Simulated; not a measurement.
```cif
data_structure
_symmetry_space_group_name_H-M 'P 1'
_symmetry_Int_Tables_number 1
_cell_length_a 7.5950
_cell_length_b 7.5950
_cell_length_c 2.9023
_cell_angle_alpha 90.000
_cell_angle_beta 90.000
_cell_angle_gamma 120.000
_cell_volume 144.99
loop_
_atom_site_label
_atom_site_type_symbol
_atom_site_fract_x
_atom_site_fract_y
_atom_site_fract_z
_atom_site_occupancy
Si1 Si 0.76732 0.17356 0.25000 1
Si2 Si 0.59376 0.76732 0.75000 1
Si3 Si 0.82644 0.59376 0.25000 1
Si4 Si 0.23268 0.82644 0.75000 1
Si5 Si 0.40624 0.23268 0.25000 1
Si6 Si 0.17356 0.40624 0.75000 1
N1 N 0.02936 0.32975 0.25002 1
N2 N 0.69961 0.02936 0.75002 1
N3 N 0.67025 0.69961 0.25002 1
N4 N 0.97064 0.67025 0.75002 1
N5 N 0.30039 0.97064 0.25002 1
N6 N 0.32975 0.30039 0.75002 1
N7 N 0.33333 0.66667 0.74990 1
N8 N 0.66667 0.33333 0.24990 1
```

Space group P6₃/m (the run itself found P63); computed pressure about 6 GPa in this cell.

Computed with DFT, PBE, plane-wave PAW, default files, scalar-relativistic.

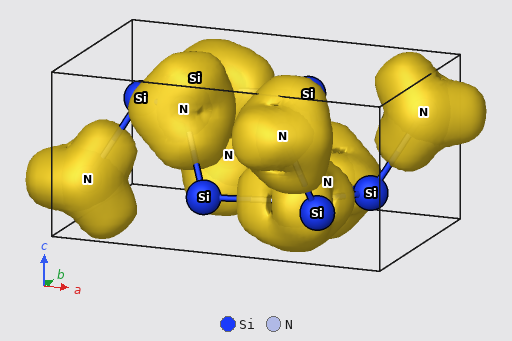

Si₃N₄. Isosurface of the ELF at 0.75 (yellow), seen slightly off an axis. Core shells and regions of very low density are left out. Sticks mark near contacts.

Core electrons are frozen (PAW), and the valence fields are smoothed inside the atomic spheres.

**Describe the localisation domains.**

The surface consists of eight regions on N in which the atom's valence shell and bonds are merged, counted in one cell of 14 atoms. Any copies at cell faces, edges or corners count once. Along the contacts the grid gives the following. Si–N (1.73 Å): the ELF peaks at about 0.90 between the atoms; a polar covalent bond.

**Does the calculation make it a metal, or give it a gap?**

It is gapped, with a Kohn–Sham gap of 4.4 eV on the k-point mesh, an upper bound to the gap of this method.

The run behind this (14 atoms in its input) took 51 s of wall time on one thread of AMD EPYC 9R45 (Zen 5). Command: `dft run input.yaml --threads 1 --pin off --max-ram 3072MiB --backend cpu --events-out ev --progress --plain --runs-dir out`. The host was shared, so the time is rough. The program was a development build.
